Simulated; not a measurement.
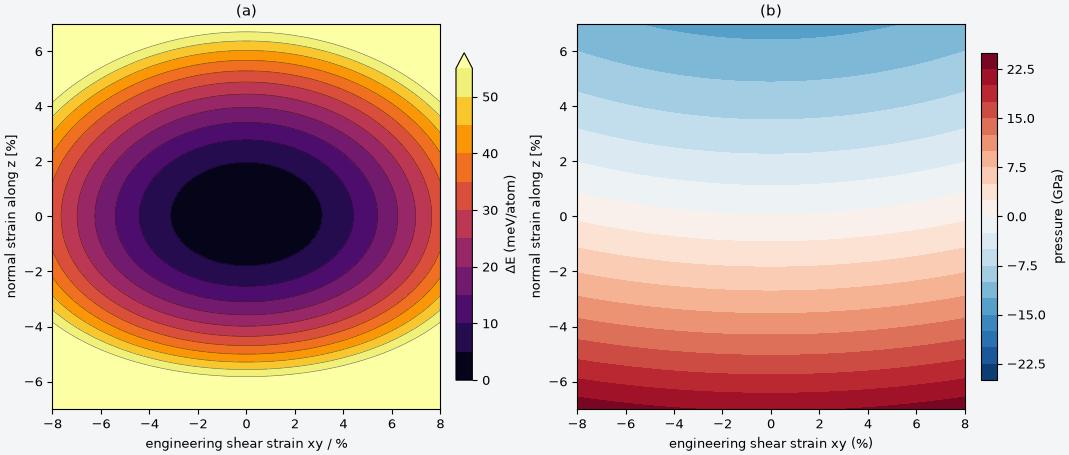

ZnPt3 (Pm-3m, No. 221; 4 atoms in the cell). 
- The energy is mapped over two homogeneous strains (x, y and z along the cube axes).
- The first coordinate is: engineering shear strain xy; the second: normal strain along z.
- Nothing is relaxed (symmetry fixes all fractional coordinates).
- The grid has 9 × 9 points; 45 points were computed and 36 follow by symmetry.
- Points are written as (first, second).
- All energies are given in meV/atom relative to the lowest grid point.
- The calculation used DFT PBEsol, scalar-relativistic, plane waves, PAW. Settings: cutoff 520 eV, k-mesh 10×10×10, gaussian smearing 0.15 eV, no spin polarisation.

Panel (a) is the energy and panel (b) the computed pressure on the same grid.

Drawn: filled contours, one colour for all values above the top of the scale. Between grid points the surface is interpolated.

Q: How does the pressure vary over the map, and what is it at the lowest grid point?

A: It runs from −13.4 GPa at (0 %, 7.00 %) to 24.2 GPa at (−8 %, −7.00 %). At the lowest grid point, (0 %, 0.00 %), it is 0.2 GPa.

The run behind this (4 atoms in its input) took 8.2 min of wall time on 2 threads of Arm Neoverse V2. Command: `dft run input.yaml --threads 2 --pin off --max-ram 4096MiB --backend cpu --events-out ev --progress --plain --runs-dir out`. The host was shared, and the program was a development build.
